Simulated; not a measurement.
Fe₂Ge

Input file:

```
crystal:
  lattice:
    - [4.1356893847, 0.0, 0.0]
    - [-2.0678446924, 3.5816120693, 0.0]
    - [0.0, 0.0, 2.6088381803]
  atoms:
    - { symbol: Ge, position: [0.0, 0.0, 0.0] }
    - { symbol: Fe, position: [0.3333333333, 0.6666666667, 0.5], spin: 3.0 }
    - { symbol: Fe, position: [0.6666666667, 0.3333333333, 0.5], spin: 3.0 }
hamiltonian:
  xc: r2scan
  pseudopotentials: { kind: paw }
magnetization:
  spin_polarized: true
kpoints:
  mp_grid: { grid: [7, 7, 10] }
scf:
  occupations: { method: fermi_dirac, width: 0.05 }
output:
  forces: true
  stress: true
  eigenvalues: true
  write_density: true
  write_potential: true
  elf: true
  volumetric_format: npy
```

Command:

```sh
dft run input.yaml --threads 2 --pin off --max-ram 5632MiB --backend cpu --events-out ev --progress --plain --runs-dir out
```

Below, planes, directions and counts refer to the conventional cell (a = 4.14 Å, b = 4.14 Å, c = 2.61 Å, α = 90.00°, β = 90.00°, γ = 120.00°).

Space group P6/mmm; a cell that goes back to a database of computed crystals (as listed there, or changed since), not necessarily the ambient phase; computed pressure about 3 GPa in this cell; spin-polarised.

Theory: Kohn-Sham DFT of a periodic cell, r2SCAN, built-in PAW.

Question: Predict the valence pseudo-density, electron localisation function and spin density between the atoms.

Answer: Ge–Ge (2.61 Å): ρ at the midpoint is about 0.35 e/Å³; the ELF is about 0.45 at the midpoint.
Fe–Ge (2.72 Å): the density is about 0.26 e/Å³ at the midpoint; the ELF is about 0.35 at the midpoint.
The largest spin moments sit on Fe: +2.7 μB (×2) in one cell of 3 atoms: parallel main moments (a ferromagnetic arrangement) in this solution. The cell of the calculation (3 atoms) carries 5.5 μB of net spin moment.

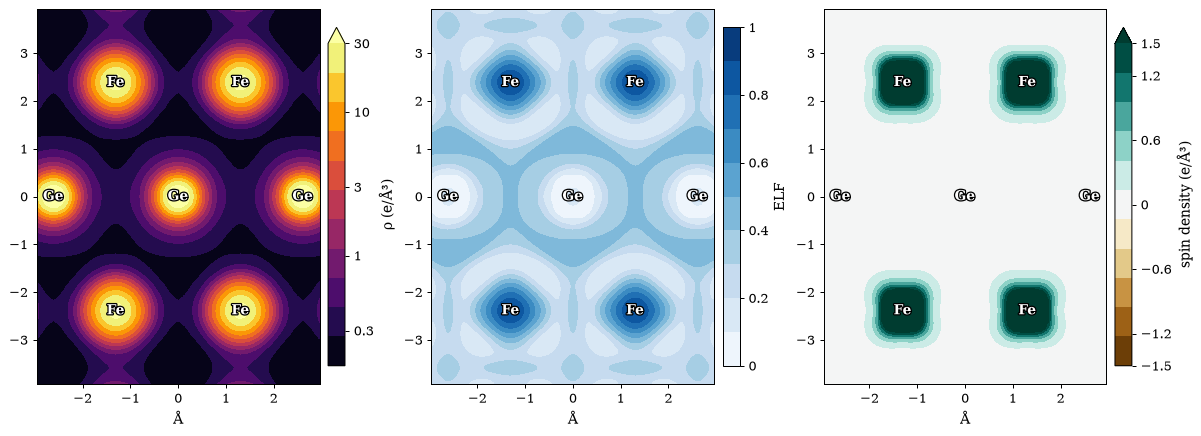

Computed valence pseudo-density, electron localisation function and spin density on the (110) plane of the conventional cell, in this order. 

The density is the valence pseudo-density of a PAW calculation; it isn't the true density close to the nuclei.

Time and hardware: the r2SCAN single point behind this (3 atoms in its input) took 13 s on 2 threads of AMD EPYC 7R13 (Zen 3), with a peak memory of 0.57 GiB. The host was shared, so the time is rough. The program was a development build.
